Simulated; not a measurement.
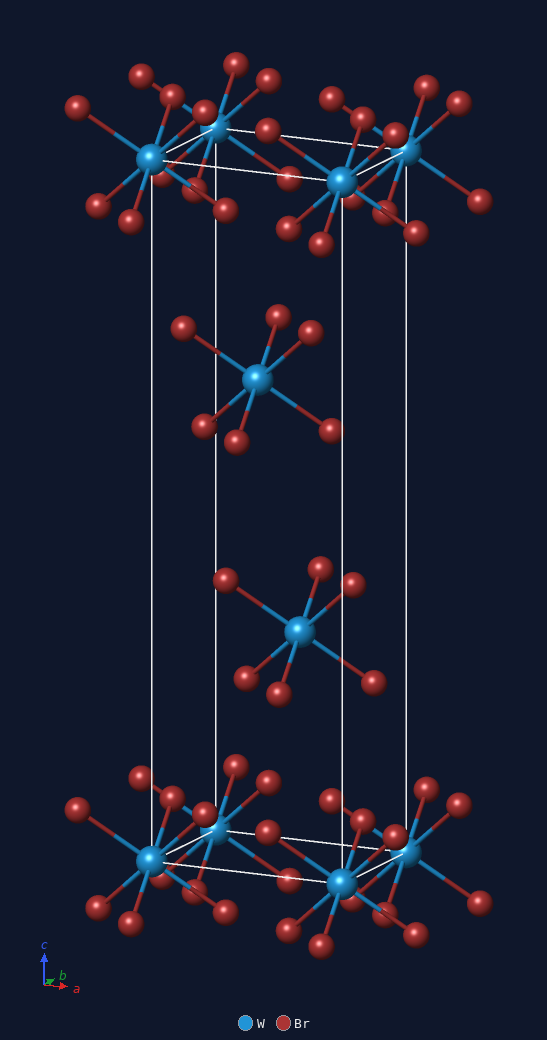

An orthographic ball-and-stick view of the structure, slightly off an axis. The wireframe shows the conventional unit cell. Finite groups of bonded atoms are drawn whole.

The lattice constants are a = 7.00 Å, b = 7.00 Å, c = 18.71 Å, α = 90.00°, β = 90.00°, γ = 120.00°.

Bond cut-offs: Br–W up to 3.12 Å (cut-off distances).

The composition is WBr₆.

Which Bravais lattice does it have?

Rhombohedral (trigonal R) lattice; the crystal system is trigonal.

What are the neighbours of W?

Each W has six Br in an octahedral arrangement at about 2.5 Å.

What does the coordination shell of Br look like?

Each Br has one W at about 2.5 Å.

What is the topology of the bonding, in broad terms?

The bonds build separate WBr6 groups.

Its origin is a structure listed in the Materials Project. Atoms and cell were optimised with DFT PBE, scalar-relativistic, plane waves, PAW.

The PBE cell relaxation behind this (7 atoms in its input) took 90 s (wall time) on one thread of Intel Xeon Platinum 8259CL (Skylake/Cascade Lake), with a peak memory of 0.69 GiB. The host was shared with other jobs. The program was a development build.
